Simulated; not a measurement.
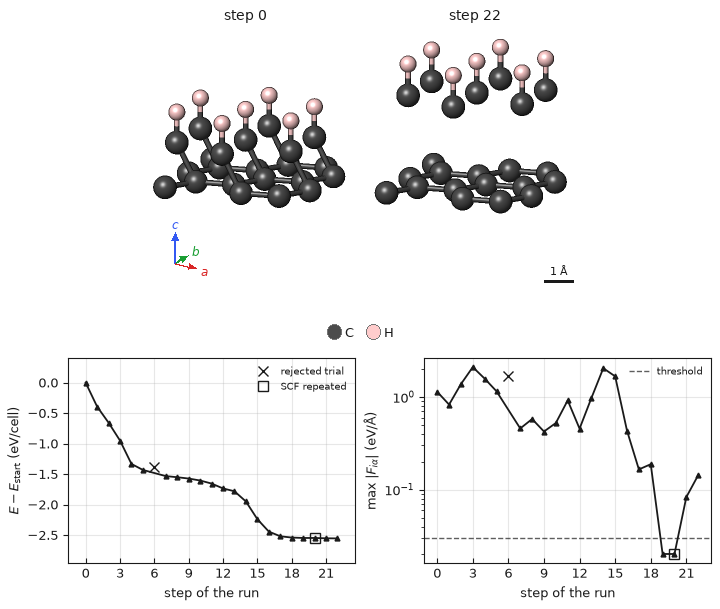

First and last geometry of a constrained relaxation of a slab of composition HC11 (cut from the Fmmm phase), with the history of the run. A ball-and-stick model of the atoms within 4.2 Å of the atom that moves most (axes of the 3 × 3 repeat of the cell, outlined in the plane, without the vacuum), seen slightly off an axis.

Case: CH put at a bridge C-C site. The slab is the (0 0 1) face of C with CH on it. 4 atoms are held fixed.

Theory: DFT PBE+D3(BJ), scalar-relativistic, plane waves, PAW. Set-up: plane-wave cutoff 420 eV; k-point mesh 12 × 12 × 1; occupations gaussian; smearing width 0.1 eV; no spin polarisation; dipole correction; atoms relaxed in a fixed cell; force threshold 0.03 eV/Å; at most 70 steps.

Question: What do the curves and the structures tell?

Answer: The run was cut off at its time limit before it had confirmed the relaxation, so the last structure need not be the relaxed one. Over 20 accepted moves (22 points after the start) the energy falls by 2.554 eV per cell of the calculation. Largest force component: 1.1 eV/Å at the start, 0.14 eV/Å at the end. The line search rejected the trial step at point 6 of the run, counted from 0. 1 step only repeated the SCF at the same geometry. The forces were under the threshold at step 19, but the run went on from there. The H atom moves most: 1.73 Å along the normal (+c). By element the largest moves are H 1.73 Å, C 1.70 Å. The cell stays as it was. Among the contacts that change: C–C 1.835 → 3.597 Å, C–C 1.535 → 3.258 Å, C–C 1.835 → 3.307 Å, C–H 1.100 → 1.128 Å. Bonds break: C–C (1.53 → 3.26 Å). The run took 50 min on 1 thread of Intel(R) Xeon(R) Processor @ 2.50GHz (Skylake/Cascade Lake), with other jobs on the host, peak memory 0.65 GiB.

Limits of the set-up: the periodic images lie only 2.5 Å apart, so the values are limited by the cell's size.
